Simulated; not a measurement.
Read the following structure.

```yaml
crystal:
  lattice:
    - [6.53419, 0.00000, 0.00000]
    - [0.00000, 6.53419, 0.00000]
    - [0.00000, 0.00000, 6.53419]
  atoms:
    - { symbol: Sn, position: [0.50000, 0.00000, 0.50000] }
    - { symbol: Sn, position: [0.25000, 0.25000, 0.25000] }
    - { symbol: Sn, position: [0.50000, 0.50000, 0.00000] }
    - { symbol: Sn, position: [0.25000, 0.75000, 0.75000] }
    - { symbol: Sn, position: [0.00000, 0.00000, 0.00000] }
    - { symbol: Sn, position: [0.75000, 0.25000, 0.75000] }
    - { symbol: Sn, position: [0.00000, 0.50000, 0.50000] }
    - { symbol: Sn, position: [0.75000, 0.75000, 0.25000] }
```

**Interpret the file: composition, symmetry and coordination.**

The element is tin. The lattice is face-centred cubic and the space group Fd-3m (No. 227). The structure is of the kind named diamond. The cell holds eight atoms. The neighbours of Sn are four Sn in a tetrahedral arrangement at 2.83 Å. The bonds build a three-dimensional framework.

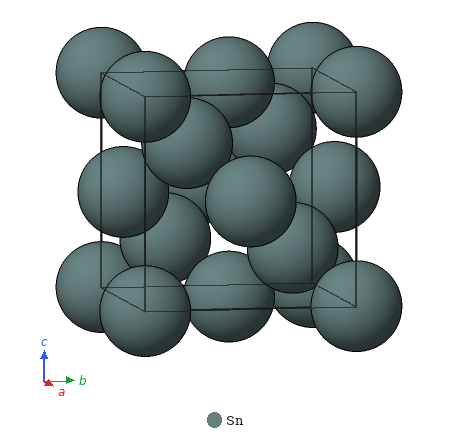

A space-filling rendering, viewed slightly off an axis. Thin lines show the conventional unit cell, with boundary atoms drawn in all their periodic places. Colours: tin teal.

The starting point was a structure as deposited in the Crystallography Open Database. The cell was then strained or its atoms displaced on purpose. It went into a calculation with the program.

Run time: the run behind this (2 atoms in its input) took 20 s of wall time on one thread of Arm Neoverse V2, with a peak memory of 0.39 GiB. Launch command: `dft run input.yaml --threads 1 --pin off --max-ram 3072MiB --backend cpu --events-out ev --progress --plain --runs-dir out`. The host was shared, and the program was a development build.
